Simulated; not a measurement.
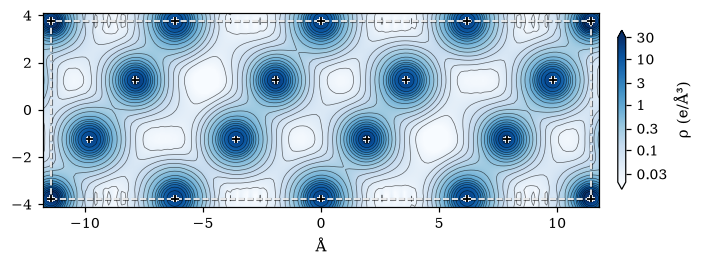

The valence pseudo-density on a plane through atoms (crosses mark nuclei in the plane).

These are results of an electronic-structure code, DFT PBEsol, scalar-relativistic, plane waves, PAW, not measurements.

Candidates:
A. AlCu3, a = 5.77 Å, b = 5.77 Å, c = 5.77 Å, α = 90.00°, β = 90.00°, γ = 90.00°. Space group Fm-3m; a cell that goes back to a database of computed crystals (as listed there, or changed since), not necessarily the ambient phase; computed without spin polarisation.
B. GeSb4Te7, a = 4.34 Å, b = 4.34 Å, c = 22.88 Å, α = 90.00°, β = 90.00°, γ = 120.00°. Space group P-3m1; a structure from a database of computed crystals, not necessarily the ambient phase; changed on purpose from its base cell (biaxial strain in the a-b plane, c and atoms relaxed: +2.0 %).
C. AlNi, a = 2.83 Å, b = 2.83 Å, c = 2.84 Å, α = 90.00°, β = 90.00°, γ = 90.00°. Space group P4/mmm; a structure from a database of computed crystals, not necessarily the ambient phase; changed on purpose from its base cell (volume × 0.97, shape and atoms relaxed); computed pressure about 6 GPa in this cell; computed without spin polarisation.

### Which system is this?

Candidate B: GeSb4Te7 on the (110) plane of the conventional cell, which holds Ge, Sb and Te. Ge–Te (2.99 Å): ρ is about 0.26 e/Å³ halfway. Sb–Te (3.01 Å): ρ is about 0.31 e/Å³ halfway.

Wall times: PBEsol fixed-volume relaxation (2 atoms), 68 s on one thread; PBEsol cell relaxation (2 runs, 4 to 12 atoms), 35 s to 4.8 min each on 1 to 2 threads. They ran on various AMD EPYC and Intel Xeon processors. Each time covers all that its run computed. The hosts were shared, and the program was a development build.
